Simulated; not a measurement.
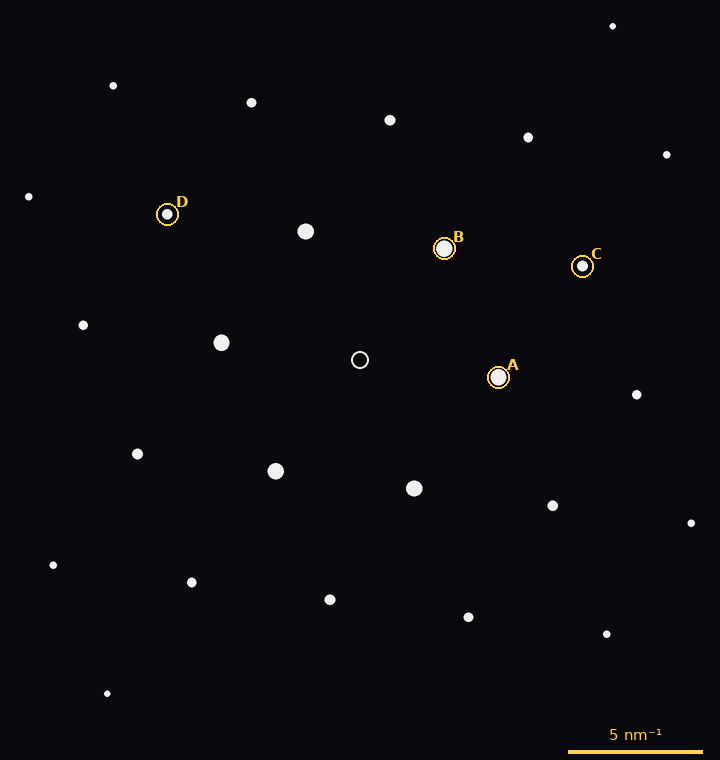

Kinematic zone-axis pattern, calculated for 200 keV electrons with B = 1 Å². The zone axis points towards the electron source and the pattern is seen from the source side.

The sample is Si2Ni, space group Fm-3m (No. 225), a = 5.41 Å. Structure: the input geometry of an electronic-structure calculation (not necessarily at equilibrium).

Spot A is indexed -2 0 2 and spot B 0 -2 2.

> Give hkl for C, D.

C = A + B = -2 -2 4 (d = 1.103 Å). D = −2A + B = 4 -2 -2 (d = 1.103 Å).

> Find the zone axis.

The cross product of A and B is parallel to [111]; every spot obeys hu + kv + lw = 0.

> What are the spacings of A and B and the angle between them?

d(A) = 1.911 Å, d(B) = 1.911 Å, and the angle is 60.0°.

Cost: the calculation behind this (6 atoms in its input) took 31 s (wall time) on 2 threads of Arm Neoverse N1, with a peak memory of 0.64 GiB. The host was shared, so the time is rough. The program was a development build.
